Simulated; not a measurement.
System: Al₂Cu.

```cif
data_structure
_symmetry_space_group_name_H-M 'P 1'
_symmetry_Int_Tables_number 1
_cell_length_a 3.8690
_cell_length_b 3.8690
_cell_length_c 6.0671
_cell_angle_alpha 90.000
_cell_angle_beta 90.000
_cell_angle_gamma 90.000
_cell_volume 90.82
loop_
_atom_site_label
_atom_site_type_symbol
_atom_site_fract_x
_atom_site_fract_y
_atom_site_fract_z
_atom_site_occupancy
Al1 Al 0.00000 0.50000 0.25000 1
Al2 Al 0.50000 0.00000 0.75000 1
Al3 Al 0.50000 0.00000 0.25000 1
Al4 Al 0.00000 0.50000 0.75000 1
Cu1 Cu 0.00000 0.00000 0.50000 1
Cu2 Cu 0.50000 0.50000 0.00000 1
```

Space group I4/mmm; a point of a scan over the structure, not its minimum; a structure from a database of computed crystals, not necessarily the ambient phase; changed on purpose from its base cell (strain +e along x and -e along y +0.0000, strain +e along z and -e/2 along x and y +0.0700); computed without spin polarisation; PAW files of the earlier set (soft_1).

These are results of DFT LDA, scalar-relativistic, plane waves, PAW, not measurements.

**Predict the valence pseudo-density and electron localisation function between the atoms.**

Al–Cu (2.46 Å): ρ at the midpoint is about 0.34 e/Å³; the ELF peaks at about 0.70 between the atoms.

**Does the calculation give a band gap?**

It has no gap at the Fermi level at this level of theory.

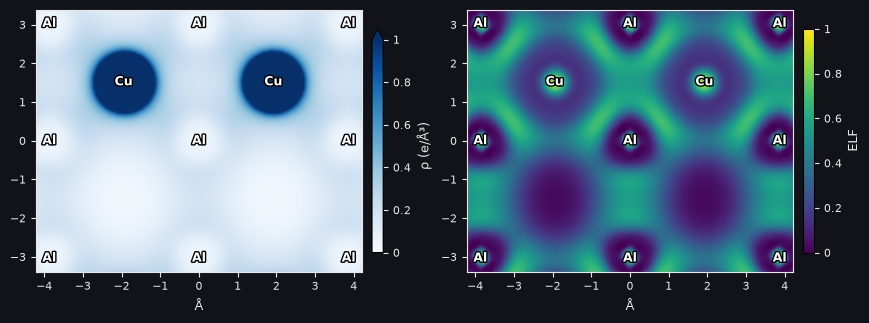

Computed valence pseudo-density and electron localisation function on the (100) plane of the conventional cell, in this order. 

The density is the valence pseudo-density of a PAW calculation; it isn't the true density close to the nuclei.

Timing: the LDA single point behind this (3 atoms in its input) needed 18 s (wall time) on 2 threads of Arm Neoverse N1, with a peak memory of 0.47 GiB. The command was `dft run input.yaml --threads 2 --pin off --max-ram 4096MiB --backend cpu --events-out ev --progress --plain --runs-dir out`. The host was shared with other jobs. The program was a development build.
